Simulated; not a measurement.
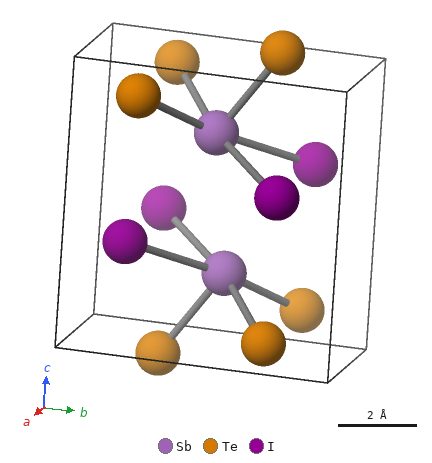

This ball-and-stick model is shown slightly off an axis. Atoms at the boundary of the cell (the run's own, in a reduced setting) (the box) are drawn once for each face, edge or corner they touch. A few atoms beyond the faces are included.

```xyz
6
Lattice="-1.1672 -1.0063 3.8949 -0.4053 -5.9096 -3.8949 7.4996 0.0000 0.0000" Properties=species:S:1:pos:R:3 pbc="T T T"
Sb    4.7308   -3.4888    0.5227
Sb    1.1963   -3.4271   -0.5227
Te   -0.6686   -5.3377    0.6777
Te    6.5957   -1.5782   -0.6777
I     4.1947   -4.9450   -2.2653
I     1.7324   -1.9709    2.2653
```

Run with an electronic-structure code, DFT, PAW plane waves, PBEsol and these settings: a cutoff energy of 420 eV, k-points about 0.32 Å⁻¹ apart, Fermi-Dirac smearing of 0.1 eV, no spin polarisation.

Q: List the Bader charges.

A: Sb +0.65 e; Te -0.23 e; I -0.42 e.

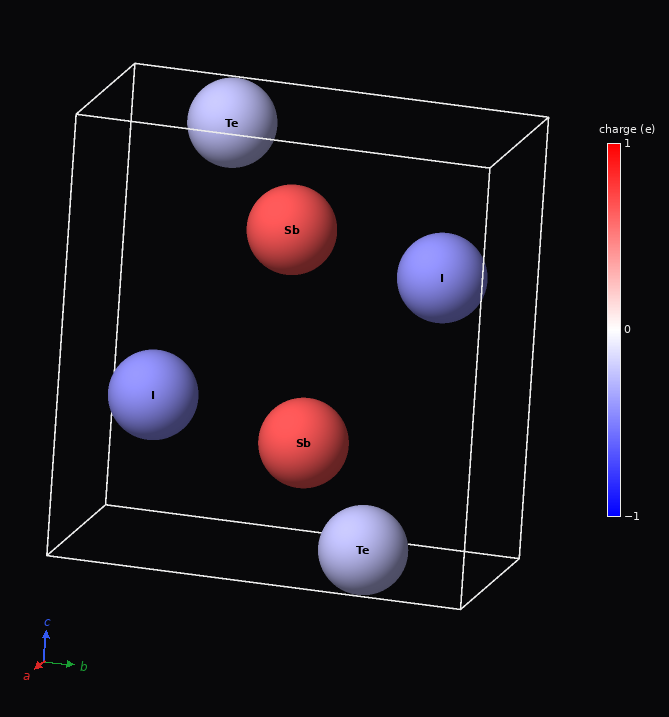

The atoms coloured by those charges.

About the cell: it is a structure as deposited in the Crystallography Open Database, scaled to 97.2 % of the listed volume, and it is unrelaxed. A calculation with the program used it as input.

The run behind this (6 atoms in its input) took 53 s (wall time) on one thread (processor not recorded). The program was a development build.
